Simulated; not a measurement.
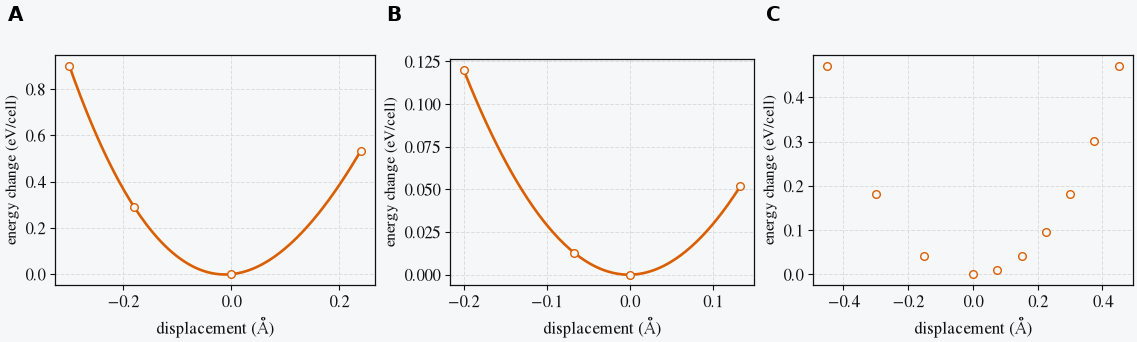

Each panel shows the energy change against displacement for one of these solids: Hf₂N₂O, P2_1/m (No. 11), 12.2 Å³/atom, direction [1.0, 0.0, 0.0], moved atom 6; SiNi₂, P6_3/mmc (No. 194), 10.6 Å³/atom, direction [0.0, 1.0, 0.0], moved atom 3; SrTiO₃, Pm-3m (No. 221), 11.8 Å³/atom, direction [0.0, -0.70711, -0.70711], moved atom 1.

How it was computed, with an electronic-structure code: one atom of a crystal moved along a line, all else fixed, by plane-wave density functional theory with PAW datasets, free energies less that of the undisturbed cell, pressure positive in compression; scalar-relativistic. Level: PBEsol, no spin polarisation.

Q: Match the panels to the solids.

A: A is Hf₂N₂O (energy change from 0.0000 eV/cell to 0.9015 eV/cell); B is SiNi₂ (energy change from 0.0000 eV/cell to 0.1202 eV/cell); C is SrTiO₃ (energy change from 0.0000 eV/cell to 0.4715 eV/cell).

For SiNi₂, limits of the calculation: no spin polarisation, a magnetic state may lie lower.

Time and hardware: 15 of the runs behind this (PBEsol single point; inputs of 5 to 10 atoms) needed 4.3 to 92 s of wall time each (median 23 s), on 1 to 2 threads of various Arm Neoverse and Intel Xeon processors. The hosts were shared with other jobs. The program was a development build.
